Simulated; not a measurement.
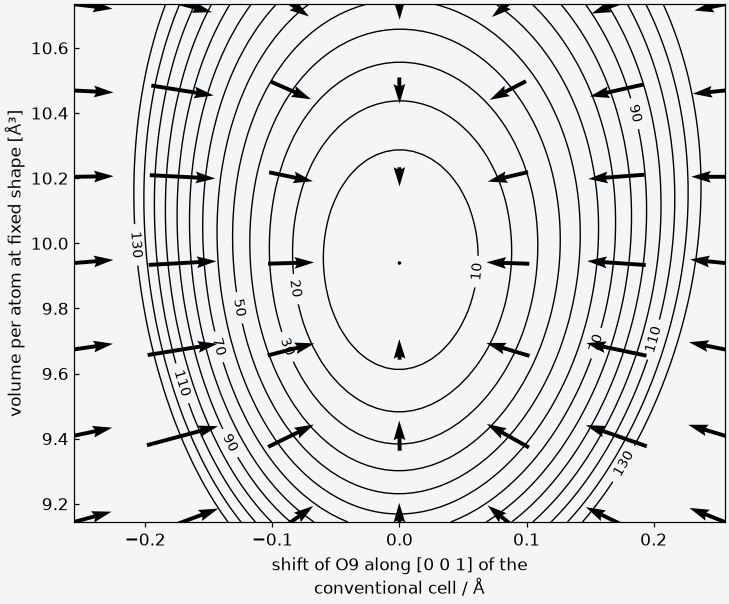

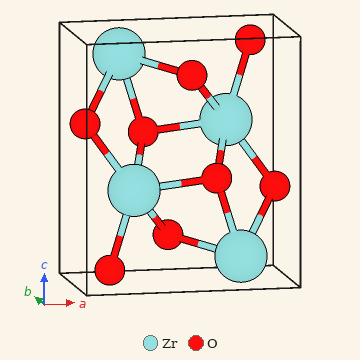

Energy landscape of ZrO₂ (Pnma, No. 62; 12 atoms in the cell). The energy is mapped over a free internal coordinate and the cell. The first coordinate is: shift of O9 along [0 0 1] of the conventional cell, Cartesian (0 0 1), its symmetry partners moved as symmetry demands (measured in the relaxed cell); the second: volume per atom at fixed shape. Nothing is relaxed (all other coordinates fixed). The grid has 7 × 7 points. Points are written as (first, second). All energies are given in meV/atom relative to the lowest grid point. Computed with DFT PBEsol, scalar-relativistic, plane waves, PAW. Settings: cutoff 520 eV, k-mesh 4×8×4 in the order of the run's cell vectors, gaussian smearing 0.05 eV, no spin polarisation.

The picture shows contour lines labelled in meV/atom (none above 130), arrows along the force (downhill), their lengths compressed. Between grid points the surface is interpolated. The second picture is the structure at the lowest point

Q: What does the map say about the system?

A: The lowest grid point is at (0.000 Å, 9.939 Å³). It is the only kind of minimum in the scanned range. The highest grid point, (−0.256 Å, 9.144 Å³), lies 321 meV/atom above the lowest. Round the minimum the two coordinates are nearly uncoupled. The gap on the k-mesh is 2.8 eV at the lowest point and runs from 1.9 to 3.4 eV over the map.

Grid values (meV/atom):

```
second ↓, first →  −0.256  −0.171  −0.085  0.000  0.085  0.171  0.256
           10.734     214     118      65     48     63    104    170
           10.469     201      98      40     22     38     83    154
           10.204     198      87      25      6     23     72    149
            9.939     207      87      21      0     19     72    155
            9.674     229     100      29      6     27     84    175
            9.409     267     128      51     27     49    112    209
            9.144     321     173      90     64     88    156    261
```

The input of one point:

```yaml
crystal:
  lattice:
    - [5.5525413601, 0.0, 0.0]
    - [0.0, 3.3191707467, 0.0]
    - [0.0, 0.0, 6.4716372338]
  atoms:
    - { symbol: Zr, position: [0.7532561279, 0.25, 0.1110261119] }
    - { symbol: Zr, position: [0.2467438721, 0.75, 0.8889738881] }
    - { symbol: Zr, position: [0.2532561279, 0.25, 0.3889738881] }
    - { symbol: Zr, position: [0.7467438721, 0.75, 0.6110261119] }
    - { symbol: O, position: [0.9757016428, 0.75, 0.338857752] }
    - { symbol: O, position: [0.0242983572, 0.25, 0.661142248] }
    - { symbol: O, position: [0.4757016428, 0.75, 0.161142248] }
    - { symbol: O, position: [0.5242983572, 0.25, 0.838857752] }
    - { symbol: O, position: [0.8599453482, 0.75, 0.9254441571] }
    - { symbol: O, position: [0.1400546518, 0.25, 0.0745558429] }
    - { symbol: O, position: [0.3599453482, 0.75, 0.5745558429] }
    - { symbol: O, position: [0.6400546518, 0.25, 0.4254441571] }
basis:
  ecutwfc: 520.0
kpoints:
  mp_grid: { grid: [4, 8, 4] }
hamiltonian:
  xc: pbesol
  pseudopotentials: { kind: paw, paw: { folder: soft_1 } }
scf:
  occupations: { method: gaussian, width: 0.05 }
output:
  forces: true
  stress: true
  eigenvalues: true
  write_density: true
  write_potential: true
  elf: true
  volumetric_format: npy
```

Each point was launched as `dft run input.yaml --threads 4 --pin off --max-ram 8192MiB --backend cpu --events-out ev --progress --plain --runs-dir out`. The whole map (49 points run) took 11 min on 4 threads of Arm Neoverse N1, with other jobs on the host.
